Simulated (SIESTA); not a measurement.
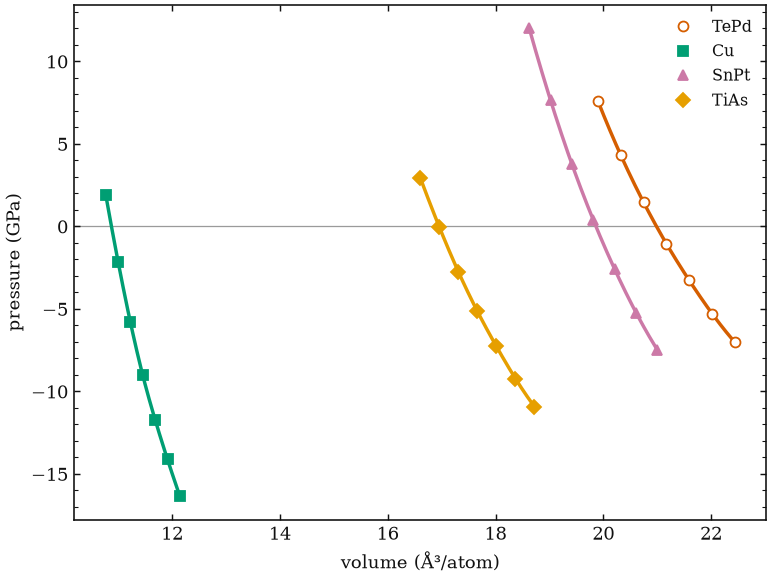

Plotted: pressure against volume, with one curve for each compound, for Cu, SnPt, TePd and TiAs (all in space group P6_3/mmc (No. 194)).

How it was computed, with SIESTA 5.4.2: DFT in numerical atomic orbitals with pseudopotentials, no spin polarisation; energies at scaled volumes of the given cell, shape and fractions fixed, counted from the fit's minimum, third-order Birch-Murnaghan fit. Level: LDA.

occupations Fermi–Dirac; smearing width 0.05 eV; potentials PseudoDojo 0.4 standard, converted to PSML, two zetas on semicore shells.

Settings that differ: TePd: k mesh 7×7×5; Cu: k mesh 12×12×4; SnPt: k mesh 8×8×5; TiAs: k mesh 8×8×5.

The numbers behind the figure:

TePd:
| volume (Å³/atom) | pressure (GPa) |
| --- | --- |
| 19.90 | 7.60 |
| 20.32 | 4.32 |
| 20.75 | 1.46 |
| 21.17 | −1.05 |
| 21.59 | −3.27 |
| 22.02 | −5.28 |
| 22.44 | −7.02 |

Cu:
| volume (Å³/atom) | pressure (GPa) |
| --- | --- |
| 10.77 | 1.91 |
| 11.00 | −2.14 |
| 11.23 | −5.82 |
| 11.46 | −9.03 |
| 11.69 | −11.72 |
| 11.91 | −14.12 |
| 12.14 | −16.35 |

SnPt:
| volume (Å³/atom) | pressure (GPa) |
| --- | --- |
| 18.63 | 12.01 |
| 19.02 | 7.64 |
| 19.42 | 3.77 |
| 19.81 | 0.39 |
| 20.21 | −2.59 |
| 20.61 | −5.22 |
| 21.00 | −7.48 |

TiAs:
| volume (Å³/atom) | pressure (GPa) |
| --- | --- |
| 16.60 | 2.95 |
| 16.96 | −0.03 |
| 17.31 | −2.74 |
| 17.66 | −5.14 |
| 18.02 | −7.27 |
| 18.37 | −9.22 |
| 18.72 | −10.92 |

Keep in mind: mulliken charges of long orbitals; short basis over semicore shells (Cu, SnPt); spin-orbit coupling left out, heavy elements (SnPt); the atomic fractions, and in a volume scan the shape, are frozen while scaling, which makes layered, chain and framework solids too stiff.

Time and hardware: 4 timed runs behind this (LDA equation of state; inputs of 4 atoms) took 9.9 to 38 min of wall time each, on one thread of Intel Xeon Platinum 8488C (Sapphire Rapids) or Intel Xeon at 2.5 GHz (Skylake/Cascade Lake). The hosts were shared, so the times are rough.
